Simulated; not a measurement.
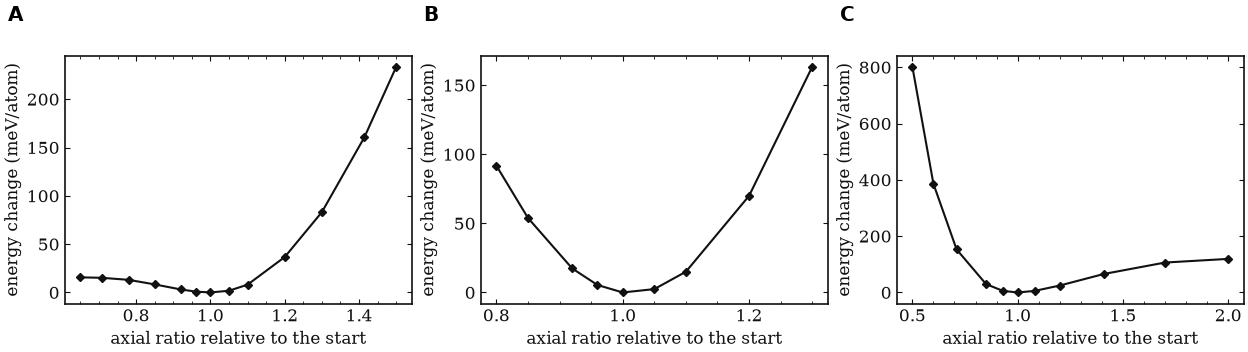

Each panel shows the energy change against relative axial ratio for one of these solids: Ca, Fm-3m (No. 225), 43.6 Å³/atom, path tetragonal; MgI₂, P-3m1 (No. 164), 34.2 Å³/atom, path axial; Na, Im-3m (No. 229), 38.0 Å³/atom, path trigonal.

Calculation: deformation of a crystal at fixed volume, lengths along the axis scaled against those across it, fractional coordinates fixed, by plane-wave density functional theory with PAW datasets, free energies less that of the undisturbed cell, pressure positive in compression; scalar-relativistic. Level: PBEsol, no spin polarisation.

Which panel belongs to which solid?

A is Ca (energy change from 0 meV/atom to 234 meV/atom); B is MgI₂ (energy change from 0 meV/atom to 163 meV/atom); C is Na (energy change from 0 meV/atom to 802 meV/atom).

For Ca, limits of the calculation: reference crystal is not relaxed.

For MgI₂, limits of the calculation: reference crystal is not relaxed; the atomic fractions, and in a volume scan the shape, are frozen while scaling, which makes layered, chain and framework solids too stiff.

For Na, limits of the calculation: reference crystal is not relaxed.

Cost: 33 of the runs behind this (PBEsol single point) took 2.5 to 11 s of wall time each (median 7.1 s), on one thread of Arm Neoverse V1 or Arm Neoverse V2. Launch command: `dft run input.yaml --threads 1 --pin off --max-ram 2560MiB --backend cpu --events-out ev --progress --plain --runs-dir out`. The hosts were shared with other jobs. The program was a development build.
